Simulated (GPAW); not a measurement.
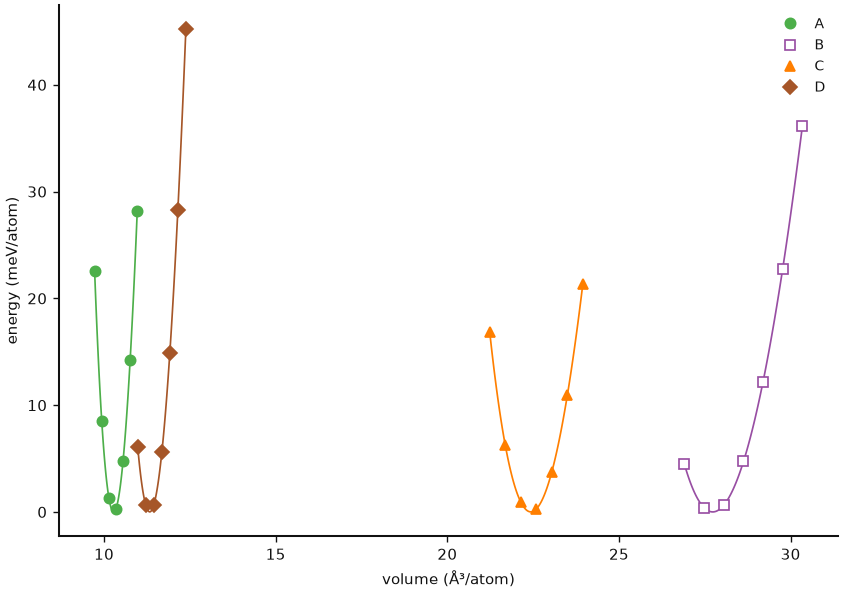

The picture above shows the energy against volume, with one curve for each compound, for BP, GaAs, GaSb and SiC (all in space group F-43m (No. 216)). The labels are replaced by letters.

Computed with GPAW 26.7.0: PAW DFT in plane waves, on a grid or in atomic orbitals, no spin polarisation; energies at scaled volumes of the given cell, shape and fractions fixed, counted from the fit's minimum, third-order Birch-Murnaghan fit. Level: BP86 with D4.

- occupations: Fermi–Dirac
- smearing width: 0.05 eV
- potentials: PAW data sets made by gpaw setup for the functional

### Which letter stands for which compound?

A: SiC; B: GaSb; C: GaAs; D: BP.

Cost: 4 timed runs behind this (BP86+D4 equation of state) took 39 to 56 s of wall time each, on one thread of Intel Xeon 6975P-C (Granite Rapids) or Intel Xeon Platinum 8488C (Sapphire Rapids). Shared hosts.
